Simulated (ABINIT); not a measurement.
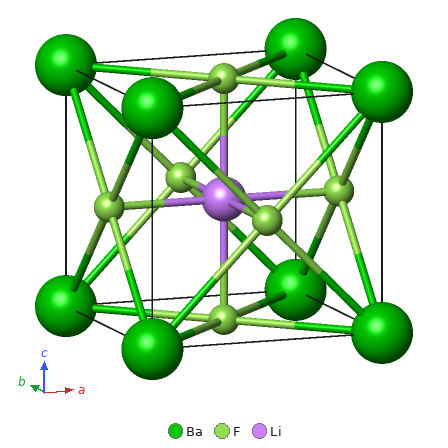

System: BaLiF₃, space group Pm-3m (No. 221). The picture shows the cell.

Starting cell:
```
CELL_PARAMETERS angstrom
3.98858 0.00000 0.00000
0.00000 3.98858 0.00000
0.00000 0.00000 3.98858
ATOMIC_POSITIONS crystal
Ba 0.00000 0.00000 0.00000
F 0.50000 0.00000 0.50000
F 0.50000 0.50000 0.00000
F 0.00000 0.50000 0.50000
Li 0.50000 0.50000 0.50000
```

Computed with ABINIT 10.8.3: Born effective charges by linear response at the zone centre, in units of the proton charge, Cartesian axes of the given cell; plane-wave DFT, no spin polarisation. Level: LDA.

k mesh 4×4×4; occupations fixed; potentials PseudoDojo NC SR LDA v0.4.1 standard; wave cutoff 952.4 eV; program settings cutoff over hint 0.83.

Describe the result: the mean Born effective charge of each atom. The cases: Ba; F 1; F 2; F 3; Li.

The largest in size is that of Ba, 2.73 e, and the charges add up to 0.00 e. F 1, F 2 and F 3 are equally anisotropic; for F 1: its diagonal components run from −1.37 to −1.04 e. The Born charge xx, in e, is 2.728 for Ba, −1.370 for F 1, −1.370 for F 2, −1.041 for F 3 and 1.053 for Li. The Born charge zz, in e, is 2.728 for Ba, −1.370 for F 1, −1.041 for F 2, −1.370 for F 3 and 1.053 for Li.

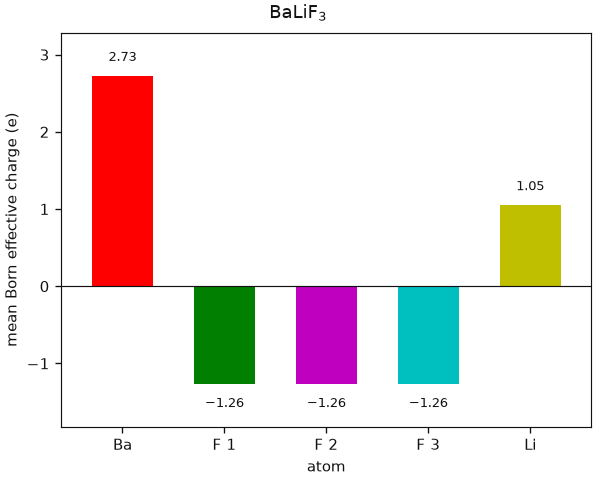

Caveats: cutoff too low for stress; dojo041 ba apart from other sets; shifted mesh, misses the zone centre; spin-orbit coupling left out, heavy elements; the cutoff is too low for a sound stress, which is left out; this release of the barium file is off.

Cost: the ABINIT run behind this (5 atoms in its input) took 5.4 min of wall time on one thread of Arm Neoverse V1. The host was shared with other jobs.
